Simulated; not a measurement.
## Zr16SiO32: single-point calculation (part 1 of 2)

System: Zr16SiO32 (defect cell, 49 atoms in the cell).
Method: DFT PBE, scalar-relativistic, plane waves, PAW, spin-polarised.

The structure derives from a Materials Project entry.

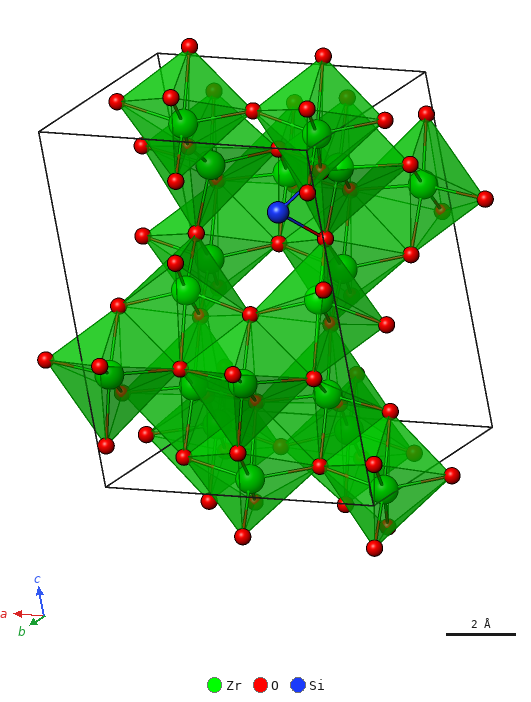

*The input geometry (polyhedral view of the cell of the calculation, seen at an oblique angle; polyhedra are completed across the faces of the cell). An atom can appear more than once, as a periodic image.*

**Key numbers**

```tsv
quantity	value
outcome	converged
electrons treated	388
free energy	−85814.4040 eV
Fermi energy	10.458 eV
gap on the k-point mesh	1.30 eV
net moment of the cell	0.00 μB
integrated absolute moment	0.00 μB
largest force (length of the vector)	0.030 eV/Å
hardware	4 threads of AMD EPYC (Zen 3), 64 GiB of memory available, shared host
wall time	3.9 min (CPU time 15 min)
peak memory	4 GiB
```

**Input**
```yaml
crystal:
  lattice:
    - [1.0e-06, -7.971116, 1.0e-06]
    - [-4.558642, -1.992779, -6.744352]
    - [8.711377, -1.992779, -6.744352]
  atoms:
    - { symbol: Zr, position: [0.0541586615, 0.793445065, 0.9974372626] }
    - { symbol: Zr, position: [0.3033018126, 0.2961536736, 0.4951847379] }
    - { symbol: Zr, position: [0.55728599, 0.7831432605, 0.9983926709] }
    - { symbol: Zr, position: [0.8026906974, 0.290176669, 0.4954583642] }
    - { symbol: Zr, position: [0.1992687325, 0.3863858334, 0.8057325338] }
    - { symbol: Zr, position: [0.4503539145, 0.9158791453, 0.3014853579] }
    - { symbol: Zr, position: [0.6682005719, 0.4177900642, 0.7951965836] }
    - { symbol: Zr, position: [0.9503819351, 0.9122652521, 0.2995101483] }
    - { symbol: Zr, position: [0.0437784662, 0.091548211, 0.7008834893] }
    - { symbol: Zr, position: [0.3059728805, 0.5816796875, 0.2049533196] }
    - { symbol: Zr, position: [0.5537331096, 0.0778613198, 0.7044367834] }
    - { symbol: Zr, position: [0.806573178, 0.5810082613, 0.2023972605] }
    - { symbol: Zr, position: [0.2004313169, 0.7223838483, 0.5079435644] }
    - { symbol: Zr, position: [0.4446716683, 0.1980343536, 0.0115701115] }
    - { symbol: Zr, position: [0.7063170517, 0.703191277, 0.5033945936] }
    - { symbol: Zr, position: [0.9342363475, 0.2060902168, 0.0046606204] }
    - { symbol: O, position: [0.2343996248, 0.5198577807, 0.6328938729] }
    - { symbol: O, position: [0.4793998595, -0.0073603588, 0.1217444228] }
    - { symbol: O, position: [0.7290417101, 0.4998909359, 0.6178918229] }
    - { symbol: O, position: [0.9709520547, -0.0045473059, 0.1169420121] }
    - { symbol: O, position: [0.0494895759, 0.268197095, 0.5423428044] }
    - { symbol: O, position: [0.3060788494, 0.7396292823, 0.0377209537] }
    - { symbol: O, position: [0.550299931, 0.2497719972, 0.5430403124] }
    - { symbol: O, position: [0.8133390935, 0.7404096924, 0.03712234] }
    - { symbol: O, position: [0.1446203882, 0.6356638183, 0.8528563239] }
    - { symbol: O, position: [0.3755499086, 0.1252501654, 0.3772533596] }
    - { symbol: O, position: [0.6458083117, 0.6037065528, 0.8892226199] }
    - { symbol: O, position: [0.8753299269, 0.1208766579, 0.3732143768] }
    - { symbol: O, position: [0.0410629045, 0.660590697, 0.1880761997] }
    - { symbol: O, position: [0.5400462603, 0.6613209951, 0.1892110329] }
    - { symbol: O, position: [0.2825679065, 0.1675469521, 0.6898490533] }
    - { symbol: O, position: [0.7778209509, 0.1715343622, 0.6915187415] }
    - { symbol: O, position: [0.2176777101, 0.8378394034, 0.3107184585] }
    - { symbol: O, position: [0.7176361527, 0.8328462748, 0.3104493655] }
    - { symbol: O, position: [0.4606244417, 0.2969816827, 0.8241412103] }
    - { symbol: O, position: [0.9563437195, 0.3312774636, 0.8150569644] }
    - { symbol: O, position: [0.0721889535, 0.927602913, 0.5874210269] }
    - { symbol: O, position: [0.371876435, 0.3741876734, 0.1298704414] }
    - { symbol: O, position: [0.6385269729, 0.8773103499, 0.6219350895] }
    - { symbol: O, position: [0.8688455512, 0.3741413272, 0.1271482074] }
    - { symbol: O, position: [0.1876503681, 0.2497706141, 0.9722789641] }
    - { symbol: O, position: [0.45262545, 0.7563227309, 0.4601127718] }
    - { symbol: O, position: [0.6883041473, 0.2467802442, 0.9640585338] }
    - { symbol: O, position: [0.9536235592, 0.7391523416, 0.4541931328] }
    - { symbol: O, position: [0.0297097039, 0.9931757329, 0.8778785351] }
    - { symbol: O, position: [0.2827353032, 0.5039803097, 0.3865658208] }
    - { symbol: O, position: [0.5257883439, 0.9821733903, 0.8817762536] }
    - { symbol: O, position: [0.7759626645, 0.4935641439, 0.3802851487] }
    - { symbol: Si, position: [0.3272580856, 0.652200464, 0.731926838] }
magnetization:
  spin_polarized: true
basis:
  ecutwfc: 420
  fft_grid_basis: typed
kpoints:
  mp_grid: { grid: [2, 2, 1] }
hamiltonian:
  xc: pbe
  pseudopotentials: { kind: paw }
scf:
  occupations: { method: gaussian, width: 0.05 }
  n_extra_bands: 18
output:
  forces: true
  stress: false
  eigenvalues: true
  bader: false
  write_density: false
  volumetric_format: npy
  populations: true
  band_densities:
    - { e_range: [-1.25, -0.64] }
    - { e_range: [0.64, 1.25] }
    - { e_range: [-0.86, -0.62] }
    - { e_range: [-3.05, -2.87] }
  dos:
    e_range: [-30, 8]
    de: 0.02
    method: { smearing: { sigma: 0.03, scheme: gaussian } }
    projected: { site_lists: { O: [O], Si: [Si], Zr: [Zr] } }
checkpoint:
  read: start.run
  write: ck
  compress: false
  write_wavefunctions: false
  write_every: 100000
```

Command:
```bash
dft run input.yaml --threads 4 --pin off --max-ram 10240MiB --backend cpu --events-out ev --progress --plain --runs-dir out
```

**Log**
```
Warning: checkpoint.read: spin seed differs: saved 927b9aaa57f0…, current 4e2197ed297b…; the loaded state replaces the seed-built initial guess (but the starting_ns of a DFT+U solve that opens without the state's occupation matrices), so the run may converge into the producing seed's basin, or, where the symmetry group that follows from this deck's starting moments and starting_ns does not hold the saved magnetisation, lose that magnetisation at its first build. Where atoms have moved since the state was saved, this difference can also decide whether moments are moved with them. A self-consistent run of this deck without the state starts from its starting moments and, under a DFT+U term, its starting_ns
scf.n_extra_bands = 18 over 194 filled bands (N_el = 388.0): the run solves 212 bands
Engine: dft, x86_64-unknown-linux-gnu
Pseudopotentials: kind: paw
Pseudopotential: Zr, paw, valence charge 12, recommended cutoff 420 eV (normal), Zr.paw
Pseudopotential: O, paw, valence charge 6, recommended cutoff 420 eV (normal), O.paw
Pseudopotential: Si, paw, valence charge 4, recommended cutoff 420 eV (normal), Si.paw
Functional definition: PBE
  parameter kappa = 0.804
  parameter beta = 0.06672455060314922
  exchange = pbe_x(kappa = kappa, mu = beta*pi^2/3)
  correlation = pbe_c(beta = beta)
Crystal: 49 atoms, lattice volume = 713.396 Å³
Basis set: ecut = 420 eV, 13895 PW (Γ), exchange–correlation on 108×120×150 points (8 copies of the dense FFT grid, shifted against one another)
Bands: 212, of which v1, the nominal top of the filled ones, is band 194 counted from 1 (193 counted from 0)
Symmetry: 1 space group operations
Space group: P1 (ITA 1), of the structure as read, at distance tolerance 8.9e-5 Å
k-points: 4
Non-local potential: Zr, projectors of the file, l = 0: 3, l = 1: 2, l = 2: 2, l = 3: 2
Non-local potential: O, projectors of the file, l = 0: 2, l = 1: 2, l = 2: 1
Non-local potential: Si, projectors of the file, l = 0: 2, l = 1: 2, l = 2: 2
PAW form: soft (Blöchl's): semilocal exchange-correlation on the pseudo side does not see the compensation charge
PAW one-centre angular grid: Zr, 590 points (default); XC on 64 Gauss nodes
PAW one-centre angular grid: O, 110 points (default); XC on 64 Gauss nodes
PAW one-centre angular grid: Si, 110 points (default); XC on 64 Gauss nodes
Initial density: read from a saved state, or passed on in memory by an earlier SCF of this step, an earlier step, the calling program or the single point that the run made first
Stability of the state it starts from, as read at its close in the collinear treatment: not read negative (Ritz values of 1 − χ₀K, real part plus size of imaginary part, from 0.96 to 0.96, by its mixing steps under no symmetry); its run was given moments
Initial wavefunctions: pseudopotential atomic-orbital guess
Functional: x = pbe(κ = 0.804, μ = 0.2195149727645171), c = pbe(β = 0.06672455060314922)
iter 1 solved again at ethr=4.43e-8 eV; its pass at ethr=3.10e-3 eV (dr2=1.72e-4 eV) is discarded
SCF iter   1: F=—  HF=-85814.404433 eV  |F-HF|=—  |Δ(HF+E_count)|=         —  Δρ=1.13e-6 (↑1.12e-6 ↓1.13e-6)  dr2=5.62e-8  dr2_m=2.39e-12  M=0.000 μB ∫|m|=0.000 μB  β_m=0.30  ethr=4.43e-8  ⟨swp⟩=5.2  Hψ=13122  notcnv=0
preconditioner: auto → Resta (q_TF=auto, 2.465 Å⁻¹)  ε∞=5.8  [insulator: Δε(μ)=1.300 eV  Ē_g=10.250 eV  σ=0.050 eV  W_gap=1.00  n_scr=172 (ndim 8)  ℏωp=22.4 eV  f_vac=0.122  D(μ)=0.00/eV (n_scr^D=0)  ε∞_Penn≈5.8]
spin=Collinear: Resta preconditioning applied to the charge; magnetization (m = ρ↑ − ρ↓) channel mixes plain (no charge-response kernel on spin).
SCF iter   2: F=—  HF=-85814.404027 eV  |F-HF|=—  |Δ(HF+E_count)|=   4.07e-4  Δρ=7.66e-7 (↑7.65e-7 ↓7.66e-7)  dr2=3.12e-8  dr2_m=1.54e-12  M=0.000 μB ∫|m|=0.000 μB  β_m=0.59  ethr=1.45e-11  ⟨swp⟩=10.0  Hψ=6366  notcnv=0
SCF iter   3: F=-85814.404027 eV  HF=-85814.404027 eV  |F-HF|=6.78e-9  |Δ(HF+E_count)|=   3.61e-8  Δρ=5.22e-7 (↑5.21e-7 ↓5.22e-7)  dr2=1.26e-8  dr2_m=2.24e-13  M=0.000 μB ∫|m|=0.000 μB  ethr=8.03e-12  ⟨swp⟩=1.0  Hψ=4208  notcnv=0
SCF 1 converged in 3 iterations: F = -85814.404027 eV  dr2 = 1.26e-8
  greatest PAW one-centre occupation: 0.995 electrons in one spin orbital (limit 2), on the Zr atom at site 1 (counted from 0), in its partial waves of l = 0
NSCF: frozen V_eff on 4 k-points
SCF converged after 3 iterations
Magnetization: 0.0000 μB (194.0000 up, 194.0000 down)
Absolute magnetization: 0.0000 μB (∫|ρ↑−ρ↓|, with the PAW one-centre terms)
Spin contamination: 0.0000 ħ² per cell (⟨S²⟩ above its minimum at these occupations)
Per-site moments (μB) at R_I (Å): [(-4.229360566343861e-9, 0.8356549001269137), (-4.748828067520929e-10, 0.8100508513941427), (1.954438767424667e-9, 0.8065883210477408), (-1.2971056249878706e-9, 0.8200528195505338), (-9.15849981168002e-10, 0.8570787283670867), (9.786406270811852e-10, 0.8025950131946967), (-8.852566611684605e-9, 0.7944660569672664), (4.795811873436033e-10, 0.7958210154437987), (4.8086933078740366e-9, 0.7896985925185261), (2.061870705352594e-10, 0.7954507931623808), (9.248947322972112e-10, 0.7929286740732762), (-3.7791467130645083e-10, 0.7942334719050879), (1.0216690575485539e-9, 0.8201200784727097), (2.180524250424329e-9, 0.8245473427017309), (-1.014841892342614e-9, 0.8203249039055794), (2.19379806342228e-9, 0.8181162810718272), (9.838413475787784e-8, 0.8193529334323744), (-1.0943848840680188e-9, 0.8265621778200225), (-9.210588561523558e-10, 0.8312950096027293), (-1.0023815860369393e-9, 0.846033630066279), (4.00455382528162e-11, 0.8500230328773939), (-2.9920943239076645e-9, 0.8542513966364007), (-4.6196563393026205e-9, 0.8536696313332361), (-4.4172555921313447e-10, 0.8394100420548272), (8.320896868815903e-8, 0.7524015436426713), (-1.278033603164149e-10, 0.8025950131946967), (-3.44812743597033e-10, 0.7944660569672664), (7.927032938761176e-10, 0.7958210154437987), (-4.176410994579281e-9, 0.8636939921049536), (-4.242274657302843e-9, 0.8652072450889935), (-2.1957554065159327e-8, 0.8770291385827227), (-1.2650778413414308e-10, 0.8596812555138691), (-3.6912032890422678e-9, 0.8625982466021641), (-3.73521664181114e-9, 0.8642212874720984), (-1.9950853839150658e-8, 0.8576098957704325), (-2.628939339188644e-8, 0.8570787283670867), (-1.2822293437283947e-8, 0.7896985925185261), (8.654881100349975e-10, 0.7954507931623808), (1.8970431370397284e-9, 0.7929286740732762), (3.385195118067313e-9, 0.7942334719050879), (-3.3188502983363086e-8, 0.8595229581236671), (4.928961157906521e-9, 0.8519803171212831), (-2.788648654263464e-9, 0.8386064181869332), (3.1871009424795044e-9, 0.839497076308745), (-4.325315606117952e-9, 0.8356549001269137), (3.4616345776872612e-9, 0.8285654824498259), (-1.3760290373429934e-9, 0.8265629688910419), (1.1390666928688952e-9, 0.8334271829018216), (3.15624548280476e-9, 0.7524015436426713)]
Free energy (F): -85814.404027 eV
Harris-Foulkes:  -85814.404027 eV  (|F-HF|=6.78e-9)
Internal energy: -85814.404027 eV  (E = F + TS)
E sigma→0 (E₀):  -85814.404027 eV
Fermi energy:    10.457617 eV
--- Per-component energies (eV) ---
  E_band       = -2670.225418
  E_kinetic    = 11025.739126
  E_local      = -28608.036444  (includes V_loc(G=0)·N_el)
  E_nonlocal   = 2775.253855
  E_hartree    = 10346.126016
  E_xc         = -5032.187709
  E_vxc        = -6150.582450  (∫ρ·V_xc dr)
  E_paw        = -52816.868113  (= ΣΔE_a)
  E_vpaw       = -2404.926639  (= ΣTr[D̂ρ^β])
  E_aug_tail   = 0.079335  (compensation charges beyond the density's cutoff)
  E_ewald      = -23504.510093
  E_smearing   = -0.000000  (= −TS)
  E_closure    = -0.000000  (closes the sum)
  Σ components = -85814.404027   (vs F -85814.404027, Δ=0.00e0)
--- Forces (eV/Å), atoms counted from 1 ---
  atom   1  Zr     0.00457212     0.00551861    -0.00500375
  atom   2  Zr     0.00681053     0.00653852    -0.00858416
  atom   3  Zr     0.00993007    -0.00505322     0.00490291
  atom   4  Zr    -0.00507317    -0.00701548    -0.00577728
  atom   5  Zr    -0.01486139     0.02382814     0.00546964
  atom   6  Zr     0.00000262    -0.00099445     0.00146859
  atom   7  Zr     0.00027031     0.00503590     0.00116454
  atom   8  Zr     0.01761319     0.00089794    -0.00079468
  atom   9  Zr    -0.01236829    -0.00813646    -0.00252637
  atom  10  Zr     0.00514866    -0.00026446    -0.00419377
  atom  11  Zr    -0.00901499     0.00066038     0.00216136
  atom  12  Zr     0.00649353    -0.00005058    -0.00567142
  atom  13  Zr     0.00292175     0.00802783     0.00490565
  atom  14  Zr    -0.00264113     0.00005398    -0.00001113
  atom  15  Zr     0.00375807    -0.00522844     0.00497755
  atom  16  Zr     0.00148059     0.00036312    -0.00224602
  atom  17  O      0.00100701     0.00456004     0.01251557
  atom  18  O      0.00499833     0.00080338    -0.00063213
  atom  19  O     -0.00807189    -0.00351826     0.00304547
  atom  20  O     -0.00319099     0.00050251     0.00120841
  atom  21  O     -0.00077542    -0.00073951     0.01092210
  atom  22  O     -0.00287260    -0.00482248     0.00050089
  atom  23  O      0.00178006    -0.00305038     0.00145305
  atom  24  O     -0.00095926    -0.00198838     0.00019490
  atom  25  O      0.00227494     0.00360121     0.00589322
  atom  26  O      0.00119012    -0.00000719    -0.00000719
  atom  27  O     -0.00067722    -0.00214157    -0.01520325
  atom  28  O     -0.00132347    -0.00172952     0.00258819
  atom  29  O     -0.00405802     0.00176480     0.00147088
  atom  30  O     -0.00051730     0.00093937    -0.00199553
  atom  31  O      0.00592840    -0.00500991     0.01513130
  atom  32  O      0.00092499     0.01058377     0.00157601
  atom  33  O     -0.00526236    -0.00335463     0.00159392
  atom  34  O     -0.00853581    -0.00079166    -0.00100349
  atom  35  O      0.00579030    -0.00870137     0.00025680
  atom  36  O      0.00624142     0.00103739    -0.01295378
  atom  37  O     -0.00784393     0.01016421    -0.00874629
  atom  38  O      0.00160557    -0.00151478     0.00201465
  atom  39  O     -0.00130404     0.00409640    -0.00041979
  atom  40  O     -0.00065148     0.00026412     0.00447970
  atom  41  O      0.01031849     0.00175423     0.00080755
  atom  42  O      0.00492796    -0.00409654    -0.00222723
  atom  43  O      0.00075729    -0.00315415     0.00046717
  atom  44  O     -0.00364217     0.00588078    -0.00256927
  atom  45  O     -0.00095145    -0.00168860    -0.00371216
  atom  46  O      0.00513650    -0.00098641     0.00000204
  atom  47  O     -0.00316514     0.00117857    -0.00586910
  atom  48  O     -0.00099878     0.00230566     0.00533585
  atom  49  Si    -0.01313735    -0.02631016    -0.00637406
  max |Σ_I F_I| component: 1.48e-5 eV/Å
--- Band table (eV; the first three rows and the last of 8) ---
```
